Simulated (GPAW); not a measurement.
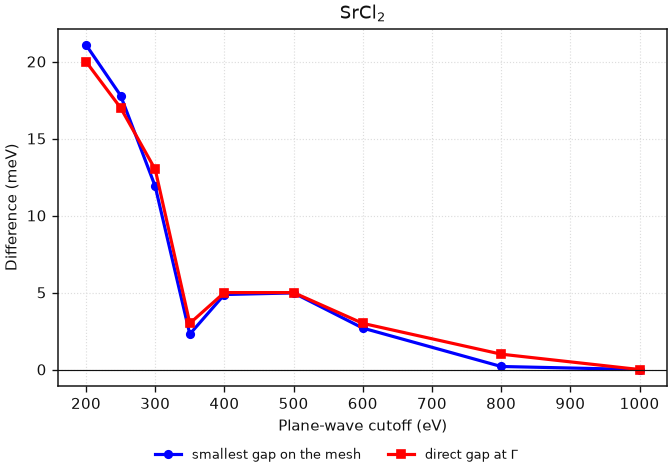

Gaps of fluorite-type SrCl2, space group Fm-3m, 3 atoms in the primitive cell (cubic a = 6.977 Å) as the plane-wave cutoff is raised, all else fixed. The plot shows differences from the last run. Method: r2SCAN, GPAW PAW data sets (gpaw-data 1.2.1), no spin polarisation, no spin-orbit coupling, 7×7×7 k mesh, Fermi-Dirac smearing of 0.05 eV (GPAW).

### How well are these gaps converged with the plane-wave cutoff?

The smallest gap on the mesh starts +21 meV from the last run and stays within 10 meV of it from 350 eV on. The direct gap at Γ starts +20 meV from the last run and stays within 10 meV of it from 350 eV on.

| plane-wave cutoff | smallest gap on the mesh (eV) | direct gap at Γ (eV) |
| --- | --- | --- |
| 200 eV | 6.024 | 6.333 |
| 250 eV | 6.021 | 6.330 |
| 300 eV | 6.015 | 6.326 |
| 350 eV | 6.005 | 6.316 |
| 400 eV | 6.008 | 6.318 |
| 500 eV | 6.008 | 6.318 |
| 600 eV | 6.005 | 6.316 |
| 800 eV | 6.003 | 6.314 |
| 1000 eV | 6.003 | 6.313 |

The PAW data sets were made with another functional. LDA, GGA and most meta-GGA functionals understate gaps.

Time and hardware: 9 timed runs behind this took 31 s to 4 min of wall time each (median 71 s), on one thread of Arm Neoverse V1. The hosts were shared with other jobs, which can slow a run.
